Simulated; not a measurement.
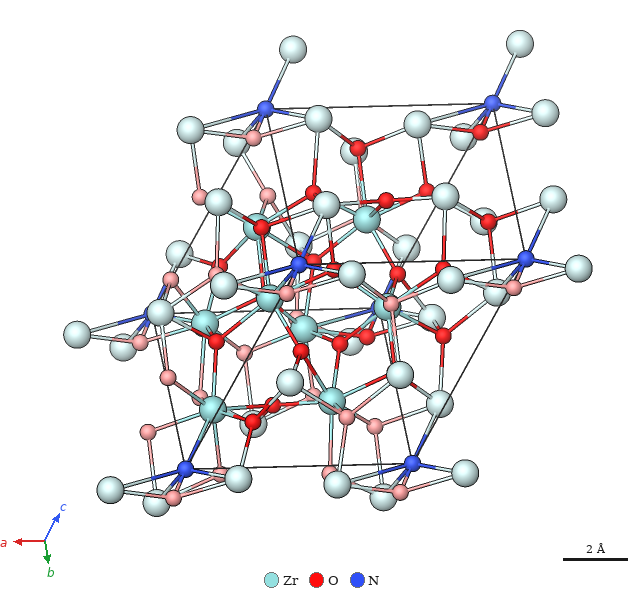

The image is a ball-and-stick drawing of a crystal, viewed from a general direction. The simulation cell is drawn as a box. Periodic images bonded to atoms of the box are shown as well, in fainter colours.

- Composition: Zr8NO16.
- The structure is triclinic, space group P1.
- Content of the cell: 8 Zr, 1 N, 16 O (Z = 1).

Source of the structure: a structure listed in the Materials Project, repeated into a supercell with a point defect put in. The atoms were relaxed in a fixed cell with DFT PBE, scalar-relativistic, plane waves, PAW.

Timing: the PBE relaxation behind this took 1.9 min of wall time on 4 threads of Intel Xeon 6975P-C (Granite Rapids). Shared host; development build.
